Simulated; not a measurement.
# Run report: Ir3O, geometry relaxation (part 1 of 2)

System: Ir3O (slab, 4 atoms in the cell).
Method: DFT PBE, scalar-relativistic, plane waves, PAW, PAW set soft_1, no spin polarisation.

The structure derives from an entry of the Crystallography Open Database. The input holds or restrains some coordinates.

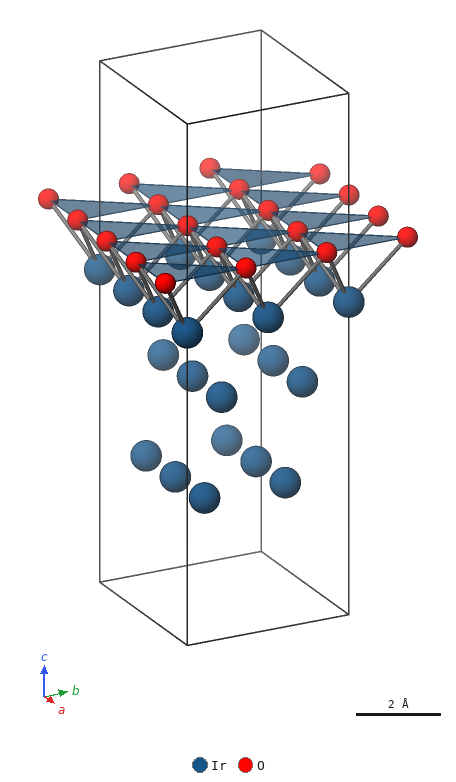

*The structure as given in the input (polyhedral view of the 3 × 2 repeat of the cell, with the vacuum cut short, seen slightly off an axis; polyhedra are completed across the faces of the cell). An atom can appear more than once, as a periodic image.*

## Input file
```yaml
crystal:
  lattice:
    - [2.7367600872, 0.0, 0.0]
    - [-1.3683800436, 2.3701037596, 0.0]
    - [0.0, 0.0, 19.842580073]
  atoms:
    - { symbol: Ir, position: [0.6666666667, 0.3333333333, 0.2015866881] }
    - { symbol: Ir, position: [0.3333333333, 0.6666666667, 0.3110139949] }
    - { symbol: Ir, position: [0.0, 0.0, 0.4204382718] }
    - { symbol: O, position: [0.1666666667, 0.6666666667, 0.4921357765] }
basis:
  ecutwfc: 420
kpoints:
  mp_grid: { grid: [12, 12, 1] }
hamiltonian:
  xc: pbe
  pseudopotentials: { kind: paw, paw: { folder: soft_1 } }
scf:
  occupations: { method: gaussian, width: 0.1 }
output:
  forces: true
  eigenvalues: true
relax:
  adjacent_minimum: "off"
  f_tol: 0.025
  max_steps: 16
  constraints: [{ sites: [0, 1, 2] }, { sites: [3], fix: xy }]
efield:
  axis: 3
  dipole_correction: true
  ramp_width: 0.04
```

Run on 1 thread of Arm Neoverse V1, 24 GiB of memory available, shared host.

Run as:
```bash
dft run input.yaml --threads 1 --pin off --max-ram 3072MiB --backend cpu --events-out ev --progress --plain --runs-dir out
```

## The program's output
```
Engine: dft, aarch64-unknown-linux-gnu
Pseudopotentials: kind: paw
Pseudopotential: Ir, paw, valence charge 17, recommended cutoff 420 eV (normal), [file]
Pseudopotential: O, paw, valence charge 6, recommended cutoff 420 eV (normal), [file]
Functional definition: PBE
  parameter kappa = 0.804
  parameter beta = 0.06672455060314922
  exchange = pbe_x(kappa = kappa, mu = beta*pi^2/3)
  correlation = pbe_c(beta = beta)
Crystal: 4 atoms, lattice volume = 128.707 Å³
Basis set: ecut = 420 eV, 2521 PW (Γ), exchange–correlation on 40×40×270 points (8 copies of the dense FFT grid, shifted against one another)
Bands: 35, of which v1, the nominal top of the filled ones, is band 29 counted from 1 (28 counted from 0)
Symmetry: 1 space group operations
Space group: P1 (ITA 1), of the structure as read, at distance tolerance 5.0e-5 Å
k-points: 74 of 144 (time reversal used)
Non-local potential: Ir, projectors of the file, l = 0: 3, l = 1: 2, l = 2: 2, l = 3: 1
Non-local potential: O, projectors of the file, l = 0: 2, l = 1: 2, l = 2: 1
PAW form: soft (Blöchl's): semilocal exchange-correlation on the pseudo side does not see the compensation charge
PAW one-centre angular grid: Ir, 590 points (default); XC on 64 Gauss nodes
PAW one-centre angular grid: O, 110 points (default); XC on 64 Gauss nodes
Initial density: superposition of atomic densities (neutral atoms: chi_scale 0, normalization atom)
Initial wavefunctions: pseudopotential atomic-orbital guess
Functional: x = pbe(κ = 0.804, μ = 0.2195149727645171), c = pbe(β = 0.06672455060314922)
SCF iter   1: F=—  HF=-36375.415899 eV  |F-HF|=—  |Δ(HF+E_count)|=         —  Δρ=7.41e-2  dr2=1.05e1  ethr=3.10e-3  p=0.000 e·Å  D=1.22e-6 V/Å  ΔV_dip=-0.00 eV  dr2_dipole=1.50e-1  V_vac-E_F(+/−)=6.47/6.47 eV  ⟨swp⟩=8.8  Hψ=12813  notcnv=0
efield: sawtooth ramp at fractional position 0.8269 (placed from the atoms, in the widest stretch of the axis that holds none; the zero of the levels goes with the place), width 0.0400; the density the first Hamiltonian is built on has a dipole p = 0.000 e·Å; the dipole correction subtracts the counter field D = 1.22e-6 V/Å, which shifts the + side's vacuum level by -0.00 eV against the − side's; the planar-averaged density in the ramp window peaks in size at 1.5e-6 e/Å³
preconditioner: auto → LDOS  [metal: Δε(μ)=0.006 eV  Ē_g=8.194 eV  σ=0.100 eV  W_gap=0.04  n_scr=14 (ndim 8)  ℏωp=18.8 eV  f_vac=0.555  D(μ)=4.03/eV (n_scr^D=14)  β→1.0]
SCF iter   2: F=—  HF=-36374.433454 eV  |F-HF|=—  |Δ(HF+E_count)|=   9.82e-1  Δρ=3.68e-2  dr2=2.80e0  ethr=3.10e-3  p=-0.050 e·Å  D=-7.05e-2 V/Å  ΔV_dip=1.40 eV  dr2_dipole=2.38e-1  V_vac-E_F(+/−)=6.70/5.30 eV  ⟨swp⟩=3.1  Hψ=6924  notcnv=0  defer=82
SCF iter   3: F=—  HF=-36374.056177 eV  |F-HF|=—  |Δ(HF+E_count)|=   3.77e-1  Δρ=2.23e-2  dr2=1.07e0  ethr=3.10e-3  p=-0.035 e·Å  D=-4.98e-2 V/Å  ΔV_dip=0.99 eV  dr2_dipole=9.82e-2  V_vac-E_F(+/−)=6.84/5.85 eV  ⟨swp⟩=3.7  Hψ=6071  notcnv=0  defer=82
SCF iter   4: F=—  HF=-36373.920344 eV  |F-HF|=—  |Δ(HF+E_count)|=   1.36e-1  Δρ=9.89e-3  dr2=2.04e-1  ethr=1.88e-3  p=-0.058 e·Å  D=-8.12e-2 V/Å  ΔV_dip=1.61 eV  dr2_dipole=1.36e-3  V_vac-E_F(+/−)=7.12/5.51 eV  ⟨swp⟩=2.6  Hψ=4125  notcnv=0  defer=72
SCF iter   5: F=—  HF=-36373.904901 eV  |F-HF|=—  |Δ(HF+E_count)|=   1.54e-2  Δρ=2.18e-3  dr2=5.37e-2  ethr=3.58e-4  p=-0.062 e·Å  D=-8.72e-2 V/Å  ΔV_dip=1.73 eV  dr2_dipole=1.91e-2  V_vac-E_F(+/−)=7.22/5.49 eV  ⟨swp⟩=2.2  Hψ=3966  notcnv=0  defer=72
SCF iter   6: F=—  HF=-36373.904695 eV  |F-HF|=—  |Δ(HF+E_count)|=   2.06e-4  Δρ=1.40e-3  dr2=1.61e-2  ethr=9.42e-5  p=-0.062 e·Å  D=-8.67e-2 V/Å  ΔV_dip=1.72 eV  dr2_dipole=5.88e-3  V_vac-E_F(+/−)=7.21/5.49 eV  ⟨swp⟩=1.2  Hψ=2635  notcnv=0  defer=72
SCF iter   7: F=—  HF=-36373.905364 eV  |F-HF|=—  |Δ(HF+E_count)|=   6.68e-4  Δρ=7.02e-4  dr2=1.59e-3  ethr=2.82e-5  p=-0.061 e·Å  D=-8.54e-2 V/Å  ΔV_dip=1.69 eV  dr2_dipole=2.15e-4  V_vac-E_F(+/−)=7.20/5.50 eV  ⟨swp⟩=1.8  Hψ=3110  notcnv=0  defer=72
SCF iter   8: F=—  HF=-36373.905212 eV  |F-HF|=—  |Δ(HF+E_count)|=   1.51e-4  Δρ=1.51e-4  dr2=6.49e-5  ethr=2.80e-6  p=-0.061 e·Å  D=-8.64e-2 V/Å  ΔV_dip=1.71 eV  dr2_dipole=6.13e-6  V_vac-E_F(+/−)=7.21/5.50 eV  ⟨swp⟩=1.7  Hψ=3216  notcnv=0  defer=72
SCF iter   9: F=-36373.905212 eV  HF=-36373.905221 eV  |F-HF|=8.95e-6  |Δ(HF+E_count)|=   8.35e-6  Δρ=5.67e-5  dr2=1.02e-5  ethr=2.74e-8  p=-0.062 e·Å  D=-8.67e-2 V/Å  ΔV_dip=1.72 eV  dr2_dipole=1.09e-6  V_vac-E_F(+/−)=7.22/5.50 eV  ⟨swp⟩=14.6  Hψ=14975  notcnv=0
SCF 1 converged in 9 iterations: F = -36373.905212 eV  dr2 = 1.02e-5
  greatest PAW one-centre occupation: 1.000 electrons in one spin orbital (limit 2), on the Ir atom at site 1 (counted from 0), in its partial waves of l = 0
relax step   1: F+E_penalty+E_count = -36373.90521182 eV  Δ(F+E_penalty+E_count) = +0.000e0 eV  max|allowed force component| = 3.592e-1 eV/Å  Δτ_max = 0.0000 Å  (9 SCF iters, dr2 threshold 1.56e-5 eV, accepted)
Initial density: handed on by an earlier stage of this run
Initial wavefunctions: those handed on with the density
iter 1 solved again at ethr=4.44e-6 eV; its pass at ethr=3.10e-3 eV (dr2=2.53e-3 eV) is discarded
SCF iter   1: F=—  HF=-36373.908559 eV  |F-HF|=—  |Δ(HF+E_count)|=         —  Δρ=1.32e-3  dr2=2.48e-3  ethr=4.44e-6  p=-0.062 e·Å  D=-8.67e-2 V/Å  ΔV_dip=1.72 eV  dr2_dipole=6.20e-4  V_vac-E_F(+/−)=7.22/5.50 eV  ⟨swp⟩=2.0  Hψ=7998  notcnv=0  defer=55
efield: sawtooth ramp at fractional position 0.8269 (handed on by an earlier solve), width 0.0400; the density the first Hamiltonian is built on has a dipole p = -0.062 e·Å; the dipole correction subtracts the counter field D = -8.67e-2 V/Å, which shifts the + side's vacuum level by +1.72 eV against the − side's; the planar-averaged density in the ramp window peaks in size at 2.4e-6 e/Å³
preconditioner: auto → LDOS  [metal: Δε(μ)=0.007 eV  Ē_g=7.771 eV  σ=0.100 eV  W_gap=0.04  n_scr=14 (ndim 8)  ℏωp=18.8 eV  f_vac=0.560  D(μ)=5.16/eV (n_scr^D=34)  β→1.0]
SCF iter   2: F=—  HF=-36373.908216 eV  |F-HF|=—  |Δ(HF+E_count)|=   3.43e-4  Δρ=4.44e-4  dr2=1.59e-4  ethr=4.35e-6  p=-0.064 e·Å  D=-8.95e-2 V/Å  ΔV_dip=1.78 eV  dr2_dipole=1.76e-5  V_vac-E_F(+/−)=7.27/5.50 eV  ⟨swp⟩=2.0  Hψ=3752  notcnv=0  defer=55
SCF iter   3: F=—  HF=-36373.908232 eV  |F-HF|=—  |Δ(HF+E_count)|=   1.62e-5  Δρ=1.19e-4  dr2=4.92e-5  ethr=2.78e-7  p=-0.064 e·Å  D=-8.93e-2 V/Å  ΔV_dip=1.77 eV  dr2_dipole=2.02e-6  V_vac-E_F(+/−)=7.27/5.50 eV  ⟨swp⟩=2.9  Hψ=4512  notcnv=0  defer=55
SCF iter   4: F=—  HF=-36373.908231 eV  |F-HF|=—  |Δ(HF+E_count)|=   9.27e-7  Δρ=7.62e-5  dr2=1.09e-5  ethr=8.63e-8  p=-0.064 e·Å  D=-8.94e-2 V/Å  ΔV_dip=1.77 eV  dr2_dipole=1.23e-8  V_vac-E_F(+/−)=7.27/5.50 eV  ⟨swp⟩=2.4  Hψ=4021  notcnv=0  defer=55
SCF iter   5: F=-36373.908229 eV  HF=-36373.908230 eV  |F-HF|=6.05e-7  |Δ(HF+E_count)|=   1.07e-6  Δρ=3.20e-5  dr2=1.94e-6  ethr=1.41e-8  p=-0.064 e·Å  D=-8.95e-2 V/Å  ΔV_dip=1.78 eV  dr2_dipole=1.90e-7  V_vac-E_F(+/−)=7.27/5.50 eV  ⟨swp⟩=11.5  Hψ=12477  notcnv=0
SCF 2 converged in 5 iterations: F = -36373.908229 eV  dr2 = 1.94e-6
relax step   2: F+E_penalty+E_count = -36373.90822916 eV  Δ(F+E_penalty+E_count) = -3.017e-3 eV  max|allowed force component| = 9.429e-2 eV/Å  Δτ_max = 0.0134 Å  (5 SCF iters, dr2 threshold 8.06e-6 eV, accepted)
SCF iter   1: F=—  HF=-36373.908508 eV  |F-HF|=—  |Δ(HF+E_count)|=         —  Δρ=4.99e-4  dr2=3.32e-4  ethr=5.68e-6  p=-0.064 e·Å  D=-8.95e-2 V/Å  ΔV_dip=1.78 eV  dr2_dipole=7.32e-5  V_vac-E_F(+/−)=7.27/5.50 eV  ⟨swp⟩=2.0  Hψ=4861  notcnv=0  defer=2
efield: sawtooth ramp at fractional position 0.8269 (handed on by an earlier solve), width 0.0400; the density the first Hamiltonian is built on has a dipole p = -0.064 e·Å; the dipole correction subtracts the counter field D = -8.95e-2 V/Å, which shifts the + side's vacuum level by +1.78 eV against the − side's; the planar-averaged density in the ramp window peaks in size at 2.4e-6 e/Å³
preconditioner: auto → LDOS  [metal: Δε(μ)=0.008 eV  Ē_g=7.760 eV  σ=0.100 eV  W_gap=0.05  n_scr=14 (ndim 8)  ℏωp=18.8 eV  f_vac=0.560  D(μ)=5.16/eV (n_scr^D=34)  β→1.0]
SCF iter   2: F=—  HF=-36373.908442 eV  |F-HF|=—  |Δ(HF+E_count)|=   6.61e-5  Δρ=1.65e-4  dr2=1.86e-5  ethr=5.83e-7  p=-0.064 e·Å  D=-9.05e-2 V/Å  ΔV_dip=1.80 eV  dr2_dipole=2.16e-6  V_vac-E_F(+/−)=7.29/5.50 eV  ⟨swp⟩=2.0  Hψ=4415  notcnv=0  defer=3
SCF iter   3: F=—  HF=-36373.908457 eV  |F-HF|=—  |Δ(HF+E_count)|=   1.53e-5  Δρ=4.44e-5  dr2=3.59e-6  ethr=3.27e-8  p=-0.064 e·Å  D=-9.04e-2 V/Å  ΔV_dip=1.79 eV  dr2_dipole=1.08e-7  V_vac-E_F(+/−)=7.29/5.50 eV  ⟨swp⟩=2.4  Hψ=3826  notcnv=0  defer=3
SCF iter   4: F=—  HF=-36373.908458 eV  |F-HF|=—  |Δ(HF+E_count)|=   9.40e-7  Δρ=1.93e-5  dr2=6.38e-7  ethr=6.31e-9  p=-0.064 e·Å  D=-9.05e-2 V/Å  ΔV_dip=1.80 eV  dr2_dipole=5.64e-8  V_vac-E_F(+/−)=7.29/5.50 eV  ⟨swp⟩=2.0  Hψ=3656  notcnv=0  defer=3
SCF iter   5: F=—  HF=-36373.908458 eV  |F-HF|=—  |Δ(HF+E_count)|=   2.16e-7  Δρ=7.36e-6  dr2=1.17e-7  ethr=1.12e-9  p=-0.064 e·Å  D=-9.05e-2 V/Å  ΔV_dip=1.80 eV  dr2_dipole=8.73e-9  V_vac-E_F(+/−)=7.29/5.50 eV  ⟨swp⟩=1.3  Hψ=2626  notcnv=0  defer=3
SCF iter   6: F=-36373.908459 eV  HF=-36373.908459 eV  |F-HF|=1.30e-8  |Δ(HF+E_count)|=   1.75e-7  Δρ=2.30e-6  dr2=7.46e-9  ethr=1.75e-10  p=-0.064 e·Å  D=-9.05e-2 V/Å  ΔV_dip=1.80 eV  dr2_dipole=5.90e-13  V_vac-E_F(+/−)=7.29/5.50 eV  ⟨swp⟩=10.3  Hψ=11641  notcnv=0
SCF 3 converged in 6 iterations: F = -36373.908459 eV  dr2 = 7.46e-9
relax step   3: F+E_penalty+E_count = -36373.90845866 eV  Δ(F+E_penalty+E_count) = -2.295e-4 eV  max|allowed force component| = 7.622e-4 eV/Å  Δτ_max = 0.0048 Å  (6 SCF iters, accepted)
```

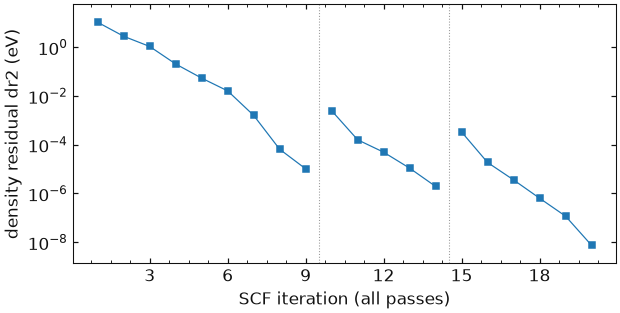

*Convergence of the self-consistent field: density residual dr2 against the SCF iteration. The dotted lines part the SCF passes of the relaxation: geometry steps, rejected trials and re-solves on a re-selected basis.*

The passes take 9, 5 and 6 iterations.

Cost: the PBE relaxation behind this (4 atoms in its input) took 1.7 min of wall time on one thread of Arm Neoverse V1. The machine was shared with other jobs. The program was a development build.
